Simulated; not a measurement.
System: CsAu, space group Pm-3m (No. 221).

Starting cell:
```xyz
2
Lattice="4.2749 0.0000 0.0000 0.0000 4.2749 0.0000 0.0000 0.0000 4.2749" Properties=species:S:1:pos:R:3 pbc="T T T"
Cs    2.1374    2.1374    2.1374
Au    0.0000    0.0000    0.0000
```

How it was computed, with an electronic-structure code: volume, enthalpy and cell of a crystal along a series of hydrostatic pressures at zero temperature, keeping its symmetry; changes are against the given cell; the k mesh follows the cell and the gap; plane waves with PAW datasets, Γ-centred k mesh; energies extrapolated to zero smearing. Level: r2SCAN, no spin polarisation.

- wave cutoff: 500 eV
- occupations: Gaussian
- k mesh at zero pressure: 6×6×6
- smearing width at zero pressure: 0.02 eV

The change of b equals the change of a; the change of c equals the change of a.

What does the calculation give for the volume change, change of a and enthalpy change against applied pressure? The applied pressure takes the values 0, 3, 8, 15, 30, 60 GPa.

The volume change falls from 0.00 % at applied pressure 0 GPa to −50.54 % at 60 GPa. The change of a falls from 0.00 % at applied pressure 0 GPa to −20.92 % at 60 GPa. The enthalpy change rises from 0.00 eV/atom at applied pressure 0 GPa to 9.05 eV/atom at 60 GPa.

| applied pressure (GPa) | volume change (%) | change of a (%) | enthalpy change (eV/atom) |
| --- | --- | --- | --- |
| 0 | 0.00 | 0.00 | 0.00 |
| 3 | −13.68 | −4.79 | 0.67 |
| 8 | −24.42 | −8.91 | 1.65 |
| 15 | −32.48 | −12.27 | 2.87 |
| 30 | −41.65 | −16.44 | 5.15 |
| 60 | −50.54 | −20.92 | 9.05 |

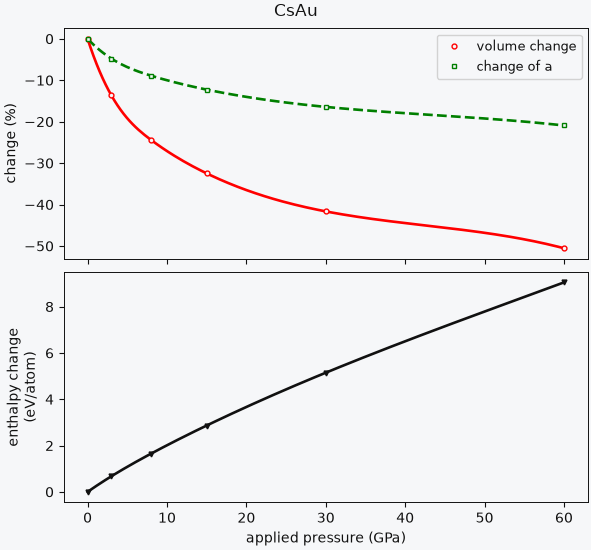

Keep in mind: a crossing between the sampled k points may be missed; narrow smearing for a metal.

Time and hardware: 6 timed runs behind this (inputs of 2 atoms) needed 19 to 40 s of wall time each (median 27 s), on one thread of Arm Neoverse V2 or Intel Xeon at 2.5 GHz (Skylake/Cascade Lake). Among them: r2SCAN cell relaxation, 40 s. Launch command: `dft run input.yaml --threads 1 --pin off --max-ram 2560MiB --backend cpu --events-out ev --progress --plain --runs-dir out`. The hosts were shared, and the program was a development build.
